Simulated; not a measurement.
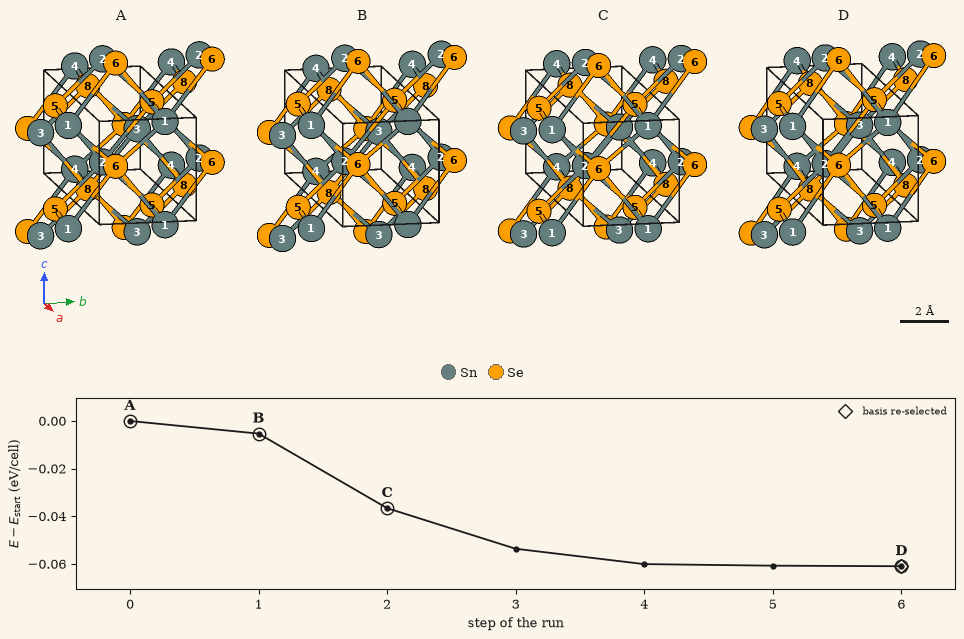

Frames of a relaxation of crystalline SnSe (set up in Pnma), marked on the history of the run. A ball-and-stick model of the cell of the calculation, seen slightly off an axis.

The run lets cell and atoms move.

Level of theory: Kohn-Sham DFT of a periodic cell, r2SCAN with rVV10, built-in PAW.

The input:
```yaml
crystal:
  lattice:
    - [11.42, 0.0, 0.0]
    - [0.0, 4.19, 0.0]
    - [0.0, 0.0, 4.46]
  atoms:
    - { symbol: Sn, position: [0.877, 0.75, 0.909] }
    - { symbol: Sn, position: [0.623, 0.25, 0.409] }
    - { symbol: Sn, position: [0.377, 0.75, 0.591] }
    - { symbol: Sn, position: [0.123, 0.25, 0.091] }
    - { symbol: Se, position: [0.643, 0.75, 0.984] }
    - { symbol: Se, position: [0.857, 0.25, 0.484] }
    - { symbol: Se, position: [0.143, 0.75, 0.516] }
    - { symbol: Se, position: [0.357, 0.25, 0.016] }
hamiltonian:
  xc: r2scan
  pseudopotentials: { kind: paw }
  dispersion: rvv10
kpoints:
  mp_grid: { grid: [3, 6, 6] }
scf:
  occupations: { method: fermi_dirac, width: 0.05 }
output:
  forces: true
  stress: true
  eigenvalues: true
  write_density: true
  write_potential: true
  elf: true
  volumetric_format: npy
relax:
  f_tol: 0.01
  max_steps: 40
  cell: { stress_tol: 0.05 }
```

Command:
```bash
dft run input.yaml --threads 4 --pin off --max-ram 11264MiB --backend cpu --events-out ev --progress --plain --runs-dir out
```

**Describe the path.**

The energy falls by 60.9 meV per cell of the calculation in 5 accepted moves (6 points after the start). Largest force component: 0.16 eV/Å at the start, 0.0069 eV/Å at the end. The pressure goes from 0.37 to 0.02 GPa. The SCF was repeated once at an unchanged geometry on a basis and grid sized afresh for the cell, which shifted the energy by 0.2 meV per cell of the calculation at most. The largest moves relative to the cell, 0.12 Å, are those of Sn atoms. By element the largest moves are Sn 0.12 Å, Se 0.04 Å. Cell: a 11.420 → 11.546 Å (+1.1 %), b 4.190 → 4.124 Å (−1.6 %), c 4.460 → 4.567 Å (+2.4 %). Volume +1.9 %. Near-neighbour distances that change, for instance: Se–Sn 3.319 → 3.446 Å, Se–Sn 2.834 → 2.772 Å, Se–Sn 2.693 → 2.754 Å. Among the angles between lasting bonds that change: Sn–Se–Sn 99.4° → 102.9°. The space group stays Pnma (No. 62). Cost: 2.7 min on 4 threads of Arm Neoverse V2, with other jobs on the host, peak memory 1.6 GiB. Energy changes below include the shifts from bases selected anew. From step 0 to 1: Se atoms move most (0.17 Å), volume +3.6 %, energy −5.3 meV per cell of the calculation. From step 1 to 2: Sn atoms move most (0.19 Å), volume −1.2 %, energy −31.3 meV per cell of the calculation. From step 2 to 6: Se atoms move most (0.06 Å), volume −0.4 %, energy −24.4 meV per cell of the calculation.
